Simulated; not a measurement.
A series of calculations on TiSb2

**1. Relaxation**

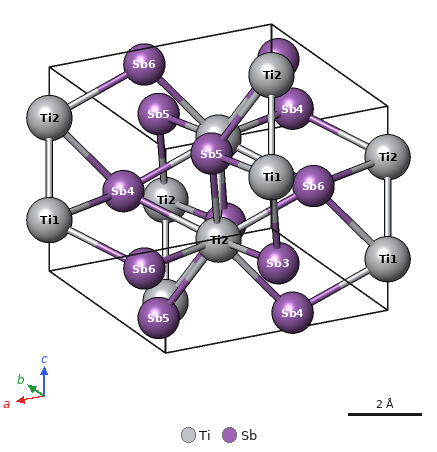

Crystalline TiSb2 (set up in I4/mcm), before the relaxation. The picture is a ball-and-stick view of the conventional cell (2 times the calculation's cell), seen from a free direction. Lengths and directions refer to the drawn axes.

Case: volume × 1.10, shape and atoms relaxed.

Computed with DFT r2SCAN, scalar-relativistic, plane waves, PAW.

Input
```yaml
crystal:
  lattice:
    - [-3.4438631788, 3.4438631788, 3.0161337665]
    - [3.4438631788, -3.4438631788, 3.0161337665]
    - [3.4438631788, 3.4438631788, -3.0161337665]
  atoms:
    - { symbol: Ti, position: [0.25, 0.25, 0.0] }
    - { symbol: Ti, position: [0.75, 0.75, 0.0] }
    - { symbol: Sb, position: [0.6514235498, 0.1514235498, 0.8028470995] }
    - { symbol: Sb, position: [0.1514235498, 0.3485764502, 0.5] }
    - { symbol: Sb, position: [0.3485764502, 0.8485764502, 0.1971529005] }
    - { symbol: Sb, position: [0.8485764502, 0.6514235498, 0.5] }
basis:
  ecutwfc: 500
kpoints:
  mp_grid: { grid: [8, 8, 8] }
hamiltonian:
  xc: r2scan
scf:
  occupations: { method: gaussian, width: 0.1 }
output:
  forces: true
  stress: true
  eigenvalues: true
  write_density: true
  write_potential: true
  elf: true
  volumetric_format: npy
relax:
  adjacent_minimum: "off"
  f_tol: 0.01
  max_steps: 30
  cell: { stress_tol: 0.1, fix: [volume] }
```

Run as
```bash
dft run input.yaml --threads 2 --pin off --max-ram 5120MiB --backend cpu --events-out ev --progress --plain --runs-dir out
```

What does the optimiser find from here?

Answer. The energy falls by 0.2 meV per atom in 2 accepted moves (3 points after the start). The largest force component goes from 0.026 to 0.0047 eV/Å. Pressure: −7.21 GPa at the start and −7.14 GPa at the end. The SCF was repeated once at an unchanged geometry on a basis and grid sized afresh for the cell, which shifted the energy by less than 0.05 meV per atom at most. The atoms keep their places relative to the cell (all moves are under 0.005 Å). The drawn cell changes at constant volume: a = b 6.888 → 6.873 Å (−0.2 %), c 6.032 → 6.058 Å (+0.4 %). Near-neighbour distances that change, for instance: Ti1–Ti2 3.016 → 3.029 Å, Sb3–Sb5 2.950 → 2.938 Å. The space group stays I4/mcm (No. 140).

Step by step:

```tsv
step	E − E(0), meV/atom	largest force component, eV/Å	pressure, GPa	note
0	0.00	0.0261	-7.21	
1	-0.11	0.0303	-7.12	
2	-0.16	0.0047	-7.14	
3	-0.16	0.0047	-7.14	same geometry, new basis
```

**2. Relaxation**

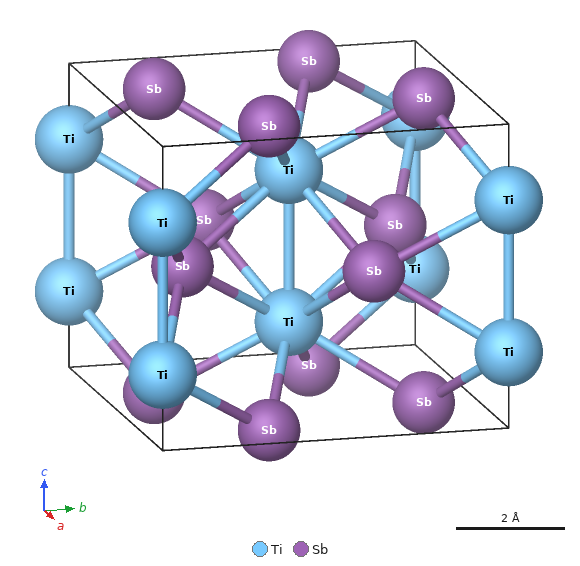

This is the input geometry for a relaxation of solid TiSb$_{2}$ (set up in I4/mcm). The picture is a ball-and-stick view of the conventional cell (2 times the calculation's cell), seen slightly off an axis. Lengths and directions refer to the drawn axes.

Computed with DFT r2SCAN, scalar-relativistic, plane waves, PAW.

The input:
```yaml
crystal:
  lattice:
    - [-3.33, 3.33, 2.909]
    - [3.33, -3.33, 2.909]
    - [3.33, 3.33, -2.909]
  atoms:
    - { symbol: Ti, position: [0.25, 0.25, 0.0] }
    - { symbol: Ti, position: [0.75, 0.75, 0.0] }
    - { symbol: Sb, position: [0.65156, 0.15156, 0.80312] }
    - { symbol: Sb, position: [0.15156, 0.34844, 0.5] }
    - { symbol: Sb, position: [0.34844, 0.84844, 0.19688] }
    - { symbol: Sb, position: [0.84844, 0.65156, 0.5] }
basis:
  ecutwfc: 500
kpoints:
  mp_grid: { grid: [8, 8, 8] }
hamiltonian:
  xc: r2scan
scf:
  occupations: { method: gaussian, width: 0.1 }
output:
  forces: true
  stress: true
  eigenvalues: true
relax:
  adjacent_minimum: "off"
  f_tol: 0.005
  max_steps: 80
  cell: { stress_tol: 0.05 }
```

Launched with:
```bash
dft run input.yaml --threads 2 --pin off --max-ram 5120MiB --backend cpu --events-out ev --progress --plain --runs-dir out
```

What does the optimiser find from here?

No atom moves by more than 0.005 Å relative to the cell. Cell: a = b 6.660 → 6.694 Å (+0.5 %), c 5.818 → 5.807 Å (−0.2 %). Volume +0.8 %. Near-neighbour distances that change, for instance: Sb3–Sb5 2.855 → 2.874 Å, Ti1–Sb3 2.919 → 2.928 Å, Ti1–Ti2 2.909 → 2.903 Å. The space group stays I4/mcm (No. 140). Over 1 accepted move (3 points after the start) the energy falls by 4.8 meV per cell of the calculation. Largest force component: 0.034 eV/Å at the start, 0.0026 eV/Å at the end. Pressure: 0.90 GPa at the start and 0.02 GPa at the end. The line search rejected the trial step at point 1 of the run, counted from 0. The SCF was repeated once at an unchanged geometry on a basis and grid sized afresh for the cell, which shifted the energy by 0.3 meV per cell of the calculation at most. The run took 4.3 min on 2 threads of Intel(R) Xeon(R) Processor @ 2.50GHz (Skylake/Cascade Lake), on a shared host, peak memory 1.1 GiB.

**3. A change**

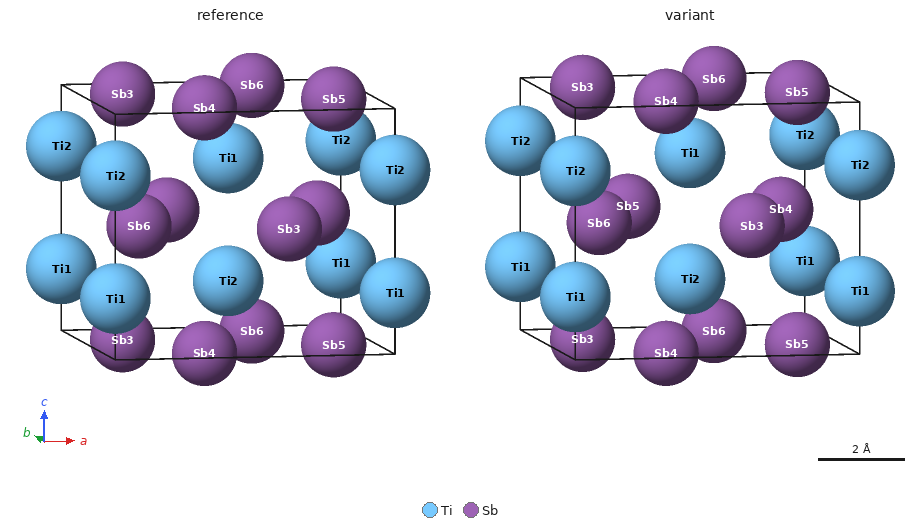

Left: crystalline TiSb₂ (set up in I4/mcm). Right: the same structure after one change, at the same scale. A spheres-only model of the conventional cell (2 times the calculation's cell), seen slightly off an axis. Lengths and directions refer to the drawn axes.

Theory: DFT r2SCAN, scalar-relativistic, plane waves, PAW. Settings: plane-wave cutoff 500 eV; k-point mesh 8 × 8 × 8; occupations gaussian; smearing width 0.1 eV; no spin polarisation.

### What was changed?

The volume is changed by +6.0 %. The cell's shape and the atoms are relaxed at that volume.

### How do the computed properties respond?

The volume changes by +6.0 %, with a = b 6.694 → 6.803 Å (+1.6 %), c 5.807 → 5.958 Å (+2.6 %). The atoms keep their places relative to the cell (all moves are under 0.005 Å). Among the bonded contacts that change: Ti–Ti 2.903 → 2.979 Å, Sb–Ti 2.928 → 2.984 Å, Sb–Sb 2.874 → 2.914 Å. The space group stays I4/mcm (No. 140). The energy rises by 20.2 meV per atom. The pressure goes from 0.0 to −4.7 GPa.
